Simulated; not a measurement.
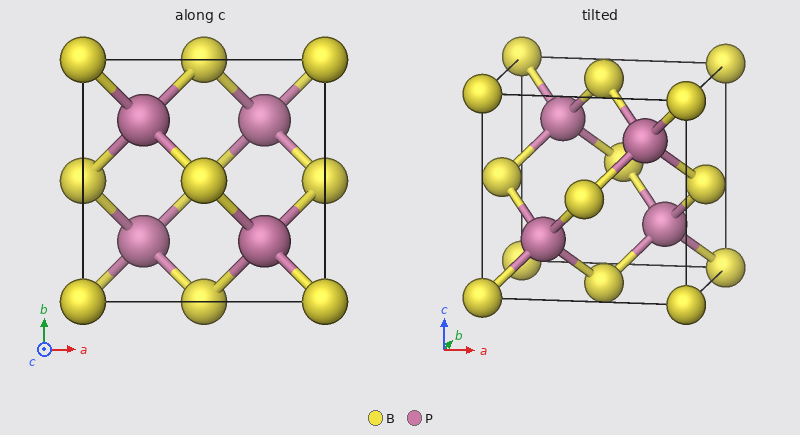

Shown here is a ball-and-stick view of the crystal, taken along the c axis and slightly off an axis. The frame is the conventional unit cell; atoms at its boundary are shown with their periodic copies.

BP, space group F-43m (No. 216), a = 4.56 Å, b = 4.56 Å, c = 4.56 Å, α = 90.00°, β = 90.00°, γ = 90.00°.

The numbers come from DFT PBE, scalar-relativistic, plane waves, PAW, using 420 eV cutoff, k-points about 0.24 Å⁻¹ apart, no spin polarisation.

Metal or not?

A semiconductor at this level, with a gap of 1.26 eV on the k-mesh (the true edges may lie between mesh points, so the gap can be somewhat smaller).

How strongly do the electrons screen (ε∞)?

ε∞ averages 9.2.

It derives from a structure as deposited in the Crystallography Open Database. Earlier steps of the study may have refined or changed the cell and positions. It was run through an electronic-structure code as a DFT input.

Timing: the PBE phonon run behind this took 25 s of wall time on one thread of Arm Neoverse V2, with a peak memory of 0.44 GiB. The host was shared, so the time is rough. The program was a development build.
